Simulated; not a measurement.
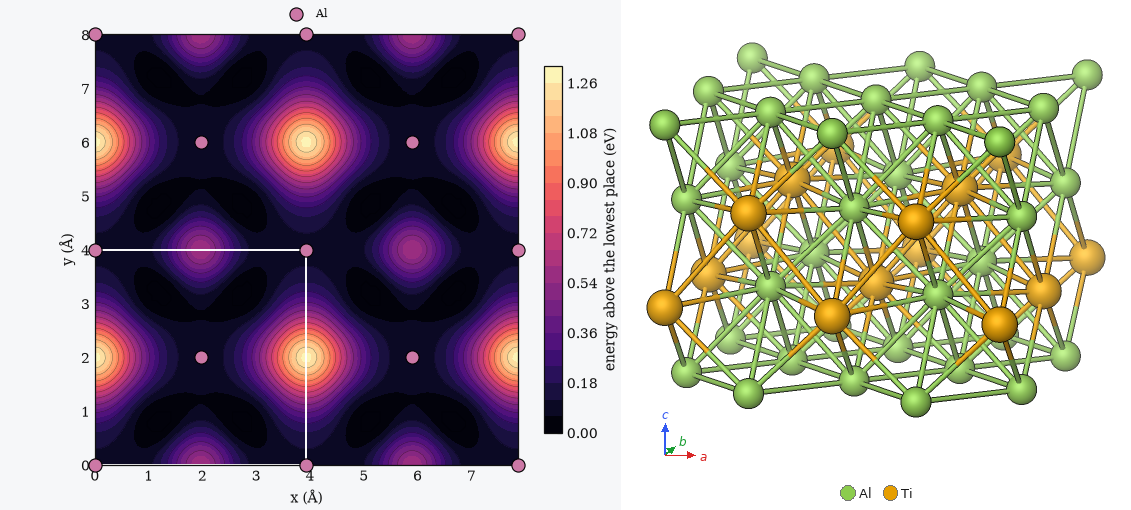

The picture above shows the energy of the adatom over the surface cell, seen from above for F on a slab of content TiAl₃. The map is interpolated from a 6×6 grid and repeated; circles mark the atoms within 1 Å of the top, the white lines the surface cell, whose origin is the highest atom. The clean slab (repeated in the plane, vacuum cut away) is drawn beside the plot.

Structure:
```xyz
8
Lattice="3.9333 0.0000 0.0000 0.0000 4.0077 0.0000 0.0000 0.0000 23.0747" Properties=species:S:1:pos:R:3 pbc="T T T"
Al    1.9667    0.0000    8.5000
Al    0.0000    2.0038    8.5000
Ti    0.0000    0.0000   10.3956
Al    1.9667    2.0038   10.6007
Al    0.0000    2.0038   12.5176
Ti    1.9667    0.0000   12.6846
Al    0.0000    0.0000   14.6349
Al    1.9667    2.0038   14.6393
```

Calculation: energy and height of an adatom over a grid of places on the top face of the given rigid slab, only its height relaxed, places count in fractions of the surface's own cell from its highest atom, energies count from the lowest place, plane waves with PAW datasets, Γ-centred k mesh. Level: PBE, no spin polarisation.

wave cutoff 420 eV; k mesh 7×7×1; occupations Gaussian; smearing width 0.1 eV; boundary dipole corrected; surface cell (1, 1).

**Where does the adatom sit lowest, and where highest?**

The lowest grid place is (0.333, 0.167) in fractions of the surface cell, with the adatom 1.28 Å high, and (0.333, 0.833) is as low within 0.02 eV, and (0.667, 0.167) is as low within 0.02 eV; the highest is (0, 0.5), 1.28 eV above it, at a height of 1.42 Å.

**How does the place on top of the highest atom compare?**

On top of the highest surface atom it lies 0.11 eV above the lowest place.

Keep in mind: no spin polarisation, a magnetic state may lie lower; xc potential rough in thin density.

Timing: 17 timed runs behind this (PBE relaxation; inputs of 8 to 9 atoms) took 13 s to 4.9 min of wall time each (median 1.8 min), on 1 to 2 threads of Intel Xeon 6975P-C (Granite Rapids) or Intel Xeon Platinum 8488C (Sapphire Rapids). Launch command of the longest: `dft run input.yaml --threads 1 --pin off --max-ram 2560MiB --backend cpu --events-out ev --progress --plain --runs-dir out`. The hosts were shared, so the times are rough. The program was a development build.
